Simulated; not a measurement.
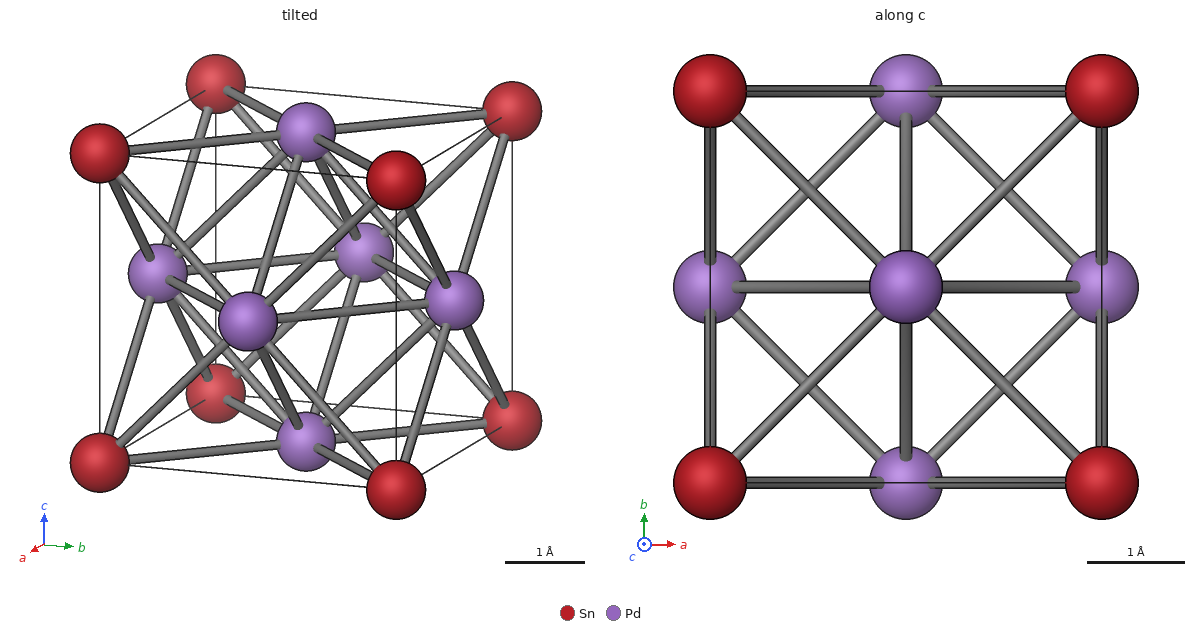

The figure gives a ball-and-stick picture of the atoms, viewed slightly off an axis and along the c axis. Thin lines show the conventional unit cell, with boundary atoms drawn in all their periodic places. Cell: a = 4.04 Å, b = 4.04 Å, c = 4.04 Å, α = 90.00°, β = 90.00°, γ = 90.00°.

Provenance: a structure as deposited in the Crystallography Open Database. Earlier steps of the study may have refined or changed the cell and positions. It went into a calculation with the program.

Describe the arrangement of the atoms.

Answer. The material is SnPd3. It takes space group Pm-3m (No. 221) on a primitive cubic lattice. Prototype: Cu₃Au (L1₂) type. One cell contains 1 Sn, 3 Pd, 4 atoms in all. Around each Sn lie twelve Pd in a cuboctahedral arrangement at about 2.9 Å. The coordination shell of Pd holds eight Pd and four Sn in a cuboctahedral arrangement (about 2.9 Å to Pd, 2.9 Å to Sn). The bonds build a three-dimensional framework.

Computed with an electronic-structure code, DFT PBE, scalar-relativistic, plane waves, PAW. Settings: a basis cut at 420 eV, a 10×10×10 sampling of the Brillouin zone, Gaussian smearing of 0.1 eV, no spin polarisation.

What is the electronic character?

Answer. A metal: bands cross the Fermi level.

How charged are the atoms, by the Bader scheme?

Answer. Sn +0.85 e; Pd -0.28 e.

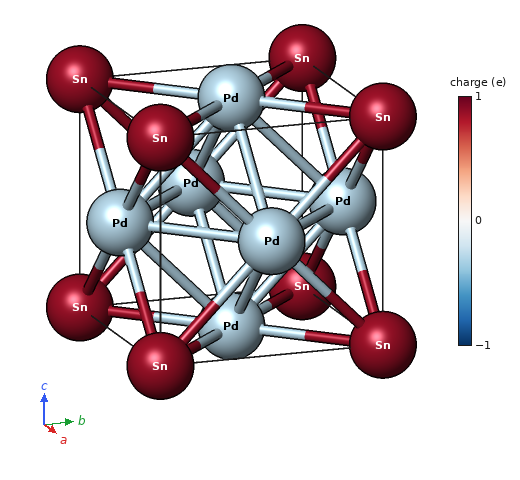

The atoms coloured by those charges. The run's cell of 4 atoms is drawn.

Is the structure relaxed at this level of theory?

Answer. Yes. All forces vanish to within 0.01 eV/Å. The pressure is 0.0 GPa, close to zero.

Time and hardware: the PBE single point behind this (4 atoms in its input) needed 36 s (wall time) on one thread of Arm Neoverse V2. Command: `dft run input.yaml --threads 1 --pin off --max-ram 2560MiB --backend cpu --events-out ev --progress --plain --runs-dir out`. The host was shared, so the time is rough. The program was a development build.
